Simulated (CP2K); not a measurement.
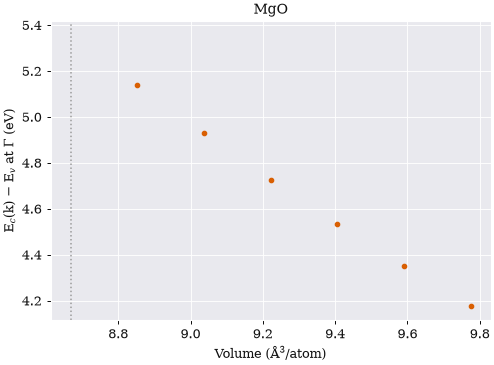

Lowest conduction level at Γ, counted from the valence-band top at Γ. One run is left out (dotted line).

System: rocksalt MgO, space group Fm-3m (No. 225), 2 atoms in the primitive cell. The cell is scaled uniformly. Computed with CP2K 2026.2: LDA, GTH_POTENTIALS Mg GTH-PADE-q10, O GTH-PADE-q6; TZVP-MOLOPT-PBE-GTH basis, no spin polarisation, no spin-orbit coupling, 11×11×11 k mesh, Fermi-Dirac smearing of 0.05 eV.

| volume | Γ (eV) |
| --- | --- |
| 8.85 Å³/atom | 5.14 |
| 9.04 Å³/atom | 4.93 |
| 9.22 Å³/atom | 4.73 |
| 9.41 Å³/atom | 4.54 |
| 9.59 Å³/atom | 4.35 |
| 9.77 Å³/atom | 4.18 |

Q: What does the missing run, at 8.67 Å³/atom, give?

A: A fit through the other points against the logarithm of the volume gives 5.34 eV at Γ (a straight line). The run itself gives 5.36 eV, within 0.02 eV of the estimate.

Q: What is the deformation potential dE/d ln V?

A: A straight line against ln V has a slope of −9.8 eV at Γ.

The basis of atomic orbitals isn't converged, which shifts gaps and empty levels. LDA, GGA and most meta-GGA functionals understate gaps. The cell is a database's computed one.

Cost: 7 timed runs behind this (LDA single point; inputs of 2 atoms) took 24 to 33 s of wall time each (median 28 s), on one thread of Arm Neoverse V2. Launch command: `OMP_NUM_THREADS=1 cp2k.psmp -i mgo_eos.inp -o mgo_eos.out`. The hosts were shared with other jobs.
